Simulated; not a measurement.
AlNi$_{3}$: single-point calculation

- system: AlNi$_{3}$ (P1, 4 atoms in the cell)
- method: DFT r2SCAN, scalar-relativistic, plane waves, PAW, no spin polarisation

The structure derives from a Materials Project entry. It belongs to a series of runs on one base structure; here: all atoms moved at random (sigma 0.1 Å), cell strained at random (1 %). Figures and captions count atoms from 1; the log counts them from 0 in places.

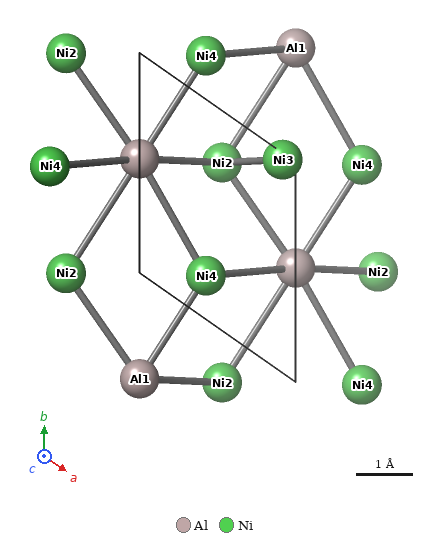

*The input geometry (ball-and-stick view of the cell of the calculation, set on other vectors, along the c axis; bonded neighbours outside the cell are drawn too; atoms are numbered from 1 in the order of the input). An atom can appear more than once, as a periodic image.*

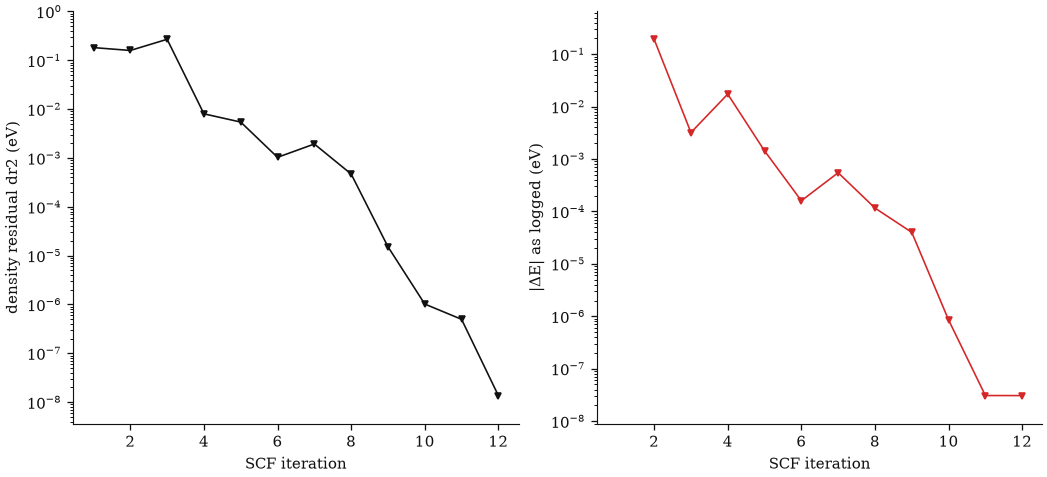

*Convergence of the self-consistent field: density residual dr2 and size of the energy change against the SCF iteration.*

The residual falls almost steadily, with no more than small rises.

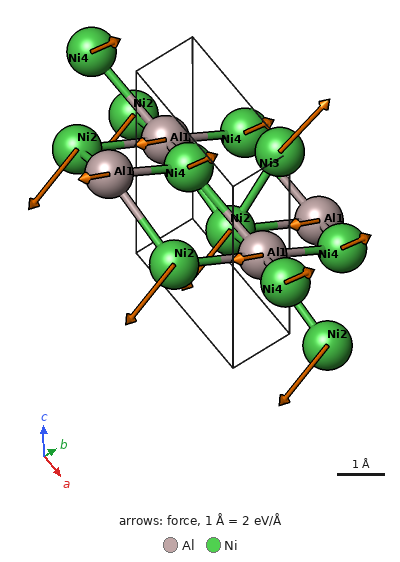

*Forces on the atoms as orange arrows (ball-and-stick view of the cell of the calculation, set on other vectors, seen slightly off an axis; bonded neighbours outside the cell are drawn too; atoms are numbered from 1 in the order of the input).*

The largest act on Ni2 (3.72 eV/Å); Ni3 (3.54 eV/Å); Ni4 (1.72 eV/Å); Al1 (1.71 eV/Å). The geometry is not a stationary point of this energy.

The input that produced these results follows, with the program's output.

Input
```yaml
crystal:
  lattice:
    - [0.0091803197, 2.8086990902, 2.8014686452]
    - [2.803515059, 0.0061289969, 2.804519968]
    - [2.8105818206, 2.8188171747, -0.0009377647]
  atoms:
    - { symbol: Al, position: [0.5179937806, 0.4754529908, 0.4812022906] }
    - { symbol: Ni, position: [0.2347094222, 0.2129657574, 0.2359009799] }
    - { symbol: Ni, position: [0.0527018359, -0.0376585175, 0.0301498793] }
    - { symbol: Ni, position: [0.7728995969, 0.7206613382, 0.8016672262] }
basis:
  ecutwfc: 500
kpoints:
  mp_grid: { grid: [10, 10, 10] }
hamiltonian:
  xc: r2scan
scf:
  occupations: { method: gaussian, width: 0.1 }
output:
  forces: true
  stress: true
  eigenvalues: true
```

Command:
```bash
dft run input.yaml --threads 1 --pin off --max-ram 2560MiB --backend cpu --events-out ev --progress --plain --runs-dir out
```

What the program printed
```
Engine: dft, x86_64-unknown-linux-gnu
Pseudopotentials: kind: paw
Pseudopotential: Al, paw, valence charge 3, recommended cutoff 500 eV (meta_gga), Al.paw
Pseudopotential: Ni, paw, valence charge 18, recommended cutoff 500 eV (meta_gga), Ni.paw
Functional definition: r2SCAN
  parameter k0 = 0.174
  parameter k1 = 0.065
  parameter a1 = 4.9479
  exchange = r2scan_x(k0 = k0, k1 = k1, a1 = a1)
  correlation = r2scan_c
Crystal: 4 atoms, lattice volume = 44.165 Å³
Basis set: ecut = 500 eV, 1139 PW (Γ), exchange–correlation on 120×120×120 points (64 copies of the dense FFT grid, shifted against one another)
Bands: 35, of which v1, the nominal top of the filled ones, is band 29 counted from 1 (28 counted from 0)
Symmetry: 1 space group operations
Space group: P1 (ITA 1), of the structure as read, at distance tolerance 3.5e-5 Å
k-points: 504 of 1000 (time reversal used)
Non-local potential: Al, projectors of the file, l = 0: 2, l = 1: 2, l = 2: 1
Non-local potential: Ni, projectors of the file, l = 0: 3, l = 1: 2, l = 2: 3, l = 3: 1
PAW form: soft (Blöchl's): semilocal exchange-correlation on the pseudo side does not see the compensation charge
PAW frozen core: Al, regenerated for the run's functional (the file was generated under x = pbe(κ = 0.804, μ = 0.2195149727645171), c = pbe(β = 0.06672455060314922))
PAW frozen core: Ni, regenerated for the run's functional (the file was generated under x = pbe(κ = 0.804, μ = 0.2195149727645171), c = pbe(β = 0.06672455060314922))
PAW one-centre angular grid: Al, 302 points (default); XC on 160 Gauss nodes
PAW one-centre angular grid: Ni, 590 points (default); XC on 160 Gauss nodes
Initial density: superposition of atomic densities (neutral atoms: chi_scale 0, normalization atom), corrected by the library's trained network
Initial wavefunctions: pseudopotential atomic-orbital guess
Functional: x = r2scan, c = r2scan; τ floored in thin density (d = 2e-4 eV/Å³)
SCF iter   1: F=—  HF=-18076.755659 eV  |F-HF|=—  |Δ(HF+E_count)|=         —  Δρ=2.40e-2  dr2=1.82e-1  dr2_τ=1.49e-1  ethr=1.77e-3  ⟨swp⟩=5.7  Hψ=62557  notcnv=0
preconditioner: auto → Kerker (q_TF=auto, 2.847 Å⁻¹)  [metal: Δε(μ)=0.003 eV  Ē_g=8.098 eV  σ=0.100 eV  W_gap=0.02  n_scr=14 (ndim 8)  ℏωp=32.1 eV  f_vac=0.001  D(μ)=2.66/eV (n_scr^D=26)]
SCF iter   2: F=—  HF=-18076.947281 eV  |F-HF|=—  |Δ(HF+E_count)|=   1.92e-1  Δρ=2.26e-2  dr2=1.59e-1  dr2_τ=2.07e-3  ethr=3.19e-4  ⟨swp⟩=2.9  Hψ=38593  notcnv=0  defer=716
SCF iter   3: F=—  HF=-18076.950476 eV  |F-HF|=—  |Δ(HF+E_count)|=   3.20e-3  Δρ=2.81e-2  dr2=2.69e-1  dr2_τ=1.21e-3  ethr=2.80e-4  ⟨swp⟩=2.4  Hψ=25862  notcnv=0  defer=716
SCF iter   4: F=—  HF=-18076.933168 eV  |F-HF|=—  |Δ(HF+E_count)|=   1.73e-2  Δρ=4.57e-3  dr2=8.01e-3  dr2_τ=4.76e-5  ethr=2.80e-4  ⟨swp⟩=2.0  Hψ=20030  notcnv=0  defer=716
SCF iter   5: F=—  HF=-18076.931741 eV  |F-HF|=—  |Δ(HF+E_count)|=   1.43e-3  Δρ=4.31e-3  dr2=5.43e-3  dr2_τ=2.87e-5  ethr=1.41e-5  ⟨swp⟩=1.8  Hψ=26783  notcnv=0  defer=712
SCF iter   6: F=—  HF=-18076.931582 eV  |F-HF|=—  |Δ(HF+E_count)|=   1.60e-4  Δρ=2.15e-3  dr2=1.03e-3  dr2_τ=9.34e-6  ethr=9.53e-6  ⟨swp⟩=1.0  Hψ=17740  notcnv=0  defer=709
SCF iter   7: F=—  HF=-18076.932130 eV  |F-HF|=—  |Δ(HF+E_count)|=   5.48e-4  Δρ=2.41e-3  dr2=1.93e-3  dr2_τ=6.52e-6  ethr=1.81e-6  ⟨swp⟩=2.0  Hψ=27984  notcnv=0  defer=709
SCF iter   8: F=—  HF=-18076.932014 eV  |F-HF|=—  |Δ(HF+E_count)|=   1.16e-4  Δρ=1.19e-3  dr2=4.69e-4  dr2_τ=4.14e-6  ethr=1.81e-6  ⟨swp⟩=1.0  Hψ=16985  notcnv=0  defer=709
SCF iter   9: F=—  HF=-18076.931974 eV  |F-HF|=—  |Δ(HF+E_count)|=   3.99e-5  Δρ=2.23e-4  dr2=1.52e-5  dr2_τ=2.11e-7  ethr=8.22e-7  ⟨swp⟩=1.0  Hψ=16938  notcnv=0  defer=709
SCF iter  10: F=—  HF=-18076.931973 eV  |F-HF|=—  |Δ(HF+E_count)|=   8.50e-7  Δρ=5.72e-5  dr2=1.02e-6  dr2_τ=1.28e-8  ethr=2.66e-8  ⟨swp⟩=2.3  Hψ=27684  notcnv=0  defer=709
SCF iter  11: F=—  HF=-18076.931973 eV  |F-HF|=—  |Δ(HF+E_count)|=   3.08e-8  Δρ=3.92e-5  dr2=4.96e-7  dr2_τ=1.96e-9  ethr=1.78e-9  ⟨swp⟩=1.6  Hψ=17917  notcnv=0  defer=709
SCF iter  12: F=-18076.931973 eV  HF=-18076.931973 eV  |F-HF|=1.33e-8  |Δ(HF+E_count)|=   3.07e-8  Δρ=6.11e-6  dr2=1.36e-8  dr2_τ=5.73e-11  ethr=1.75e-10  ⟨swp⟩=8.7  Hψ=89610  notcnv=0
SCF 1 converged in 12 iterations: F = -18076.931973 eV  dr2 = 1.36e-8
  greatest PAW one-centre occupation: 1.001 electrons in one spin orbital (limit 2), on the Ni atom at site 3 (counted from 0), in its partial waves of l = 1
SCF converged after 12 iterations
Free energy (F): -18076.931973 eV
Harris-Foulkes:  -18076.931973 eV  (|F-HF|=1.33e-8)
Internal energy: -18076.918007 eV  (E = F + TS)
E sigma→0 (E₀):  -18076.924990 eV
Entropy (-TS):   -0.013965 eV (-3.491 meV/atom)
Fermi energy:    16.190553 eV
--- Per-component energies (eV) ---
  E_band       = -984.188196
  E_kinetic    = 881.921100
  E_local      = -12067.424588  (includes V_loc(G=0)·N_el)
  E_nonlocal   = 1938.991972
  E_hartree    = 5161.024267
  E_xc         = -275.792366
  E_vxc        = -386.820204  (∫ρ·V_xc dr)
  E_paw        = -5414.274698  (= ΣΔE_a)
  E_vpaw       = -1700.977871  (= ΣTr[D̂ρ^β])
  E_aug_tail   = 0.000696  (compensation charges beyond the density's cutoff)
  E_vtau       = 28.074658  (kinetic-family band-sum trace: ∫τ·v_τ [+ j·A + Jᵃ·Aᵃ] dr)
  E_ewald      = -8300.404076
  E_core_change = -0.960314  (= ΣΔE_core)
  E_smearing   = -0.013965  (= −TS)
  E_closure    = -0.000000  (closes the sum)
  Σ components = -18076.931973   (vs F -18076.931973, Δ=0.00e0)
--- Forces (eV/Å), atoms counted from 1 ---
  atom   1  Al     1.01481766     0.98079215    -0.95674340
  atom   2  Ni     1.77556819     2.32676530     2.28999915
  atom   3  Ni    -1.52806289    -2.41110122    -2.08734331
  atom   4  Ni    -1.26231862    -0.89643760     0.75410323
  max |Σ_I F_I| component: 1.86e-5 eV/Å
--- Stress (GPa, compression-positive) ---
        9.456186       4.031347       2.903369
        4.031345       8.904275       4.600206
        2.903370       4.600207       8.299365
  P = ⅓ Tr σ = 8.8866 GPa (88.866 kbar)
--- Band table (eV; the first three rows and the last of 504) ---
  k-point 0: bands = ["-90.5425", "-90.4584", "-90.3561", "-49.7587", "-49.4546", "-49.4369", "-49.4054", "-49.3812", "-49.3626", "-49.3119", "-49.2307", "-49.1605", "5.4850", "12.0482", "12.1893", "12.4823", "12.6439", "12.7121", "13.4839", "13.6776", "13.7496", "14.8237", "15.2113", "15.2732", "15.2961", "15.5248", "15.5824", "15.5974", "21.4946", "21.6439", "21.8909", "22.2936", "22.4554", "22.5572", "24.1133"]
  k-point 1: bands = ["-90.5424", "-90.4583", "-90.3563", "-49.7587", "-49.4547", "-49.4366", "-49.4051", "-49.3820", "-49.3624", "-49.3125", "-49.2303", "-49.1603", "5.6397", "12.0590", "12.1445", "12.4270", "12.7150", "12.7779", "13.4923", "13.6538", "13.7383", "14.7252", "15.1014", "15.2150", "15.3242", "15.5302", "15.5487", "15.6303", "20.0000", "21.1540", "21.4564", "22.7100", "22.9774", "23.1047", "24.4282"]
  k-point 2: bands = ["-90.5420", "-90.4581", "-90.3569", "-49.7587", "-49.4550", "-49.4356", "-49.4045", "-49.3841", "-49.3623", "-49.3141", "-49.2292", "-49.1595", "6.0979", "11.9643", "12.1046", "12.2928", "12.8671", "12.9331", "13.5037", "13.5953", "13.7130", "14.5036", "14.8983", "15.0835", "15.2621", "15.5109", "15.5577", "15.6613", "18.2093", "20.6595", "20.9342", "22.4972", "23.0747", "23.2872", "24.4883"]
  k-point 503: bands = ["-90.5386", "-90.4571", "-90.3613", "-49.7406", "-49.4725", "-49.4386", "-49.3922", "-49.3860", "-49.3667", "-49.3344", "-49.2203", "-49.1528", "8.4671", "9.7167", "12.1330", "12.2435", "12.5833", "13.0775", "13.1302", "13.5189", "13.6024", "14.5315", "14.5948", "14.7511", "15.4992", "15.5079", "15.7996", "16.0009", "16.2578", "20.0584", "20.5411", "21.2588", "21.6205", "22.1181", "24.7575"]
```

Results in brief

```tsv
quantity	value
outcome	converged
space group (tolerance 0.01 Å)	P1 (1)
electrons treated	57
free energy	−18076.9320 eV
Fermi energy	16.191 eV
gap on the k-point mesh	none (metallic)
pressure	8.89 GPa
largest force (length of the vector)	3.716 eV/Å
hardware	1 thread of Intel Xeon @ 2.50GHz (Skylake/Cascade Lake), 189 GiB of memory available, shared host
wall time	5.3 min
peak memory	1.1 GiB
```

The run has no spin polarisation, so a magnetic state may lie lower. The cell is under a pressure of 8.9 GPa at this level, so it is not at its volume of zero pressure.
